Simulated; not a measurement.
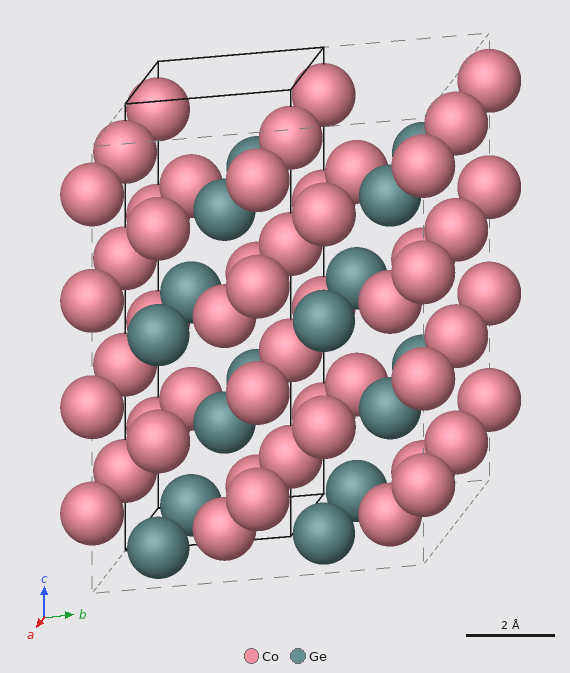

Drawn in the spheres-only manner and seen slightly off an axis. The conventional unit cell (solid box) is repeated to 2×2×1 cells.

Characterise what is shown.

The compound is Co₂Ge. Space group P3m1 (No. 156), lattice primitive hexagonal. One cell contains 8 Co, 4 Ge, 12 atoms in all. Each Ge has eleven Co at about 2.3 to 3.0 Å.

The structure comes from a structure listed in the Materials Project. The crystal was then opened or pressed together across a cut. The program was used for an electronic-structure calculation on it.

At this level of theory the cell isn't at rest (stretched, at -5 GPa and forces up to 0.9 eV/Å), so its distances can differ from those at equilibrium, the more so the softer the solid.

Cost: the PBE single point behind this (12 atoms in its input) needed 2.7 min of wall time on 2 threads of Arm Neoverse V1, with a peak memory of 1.3 GiB. The host was shared, and the program was a development build.
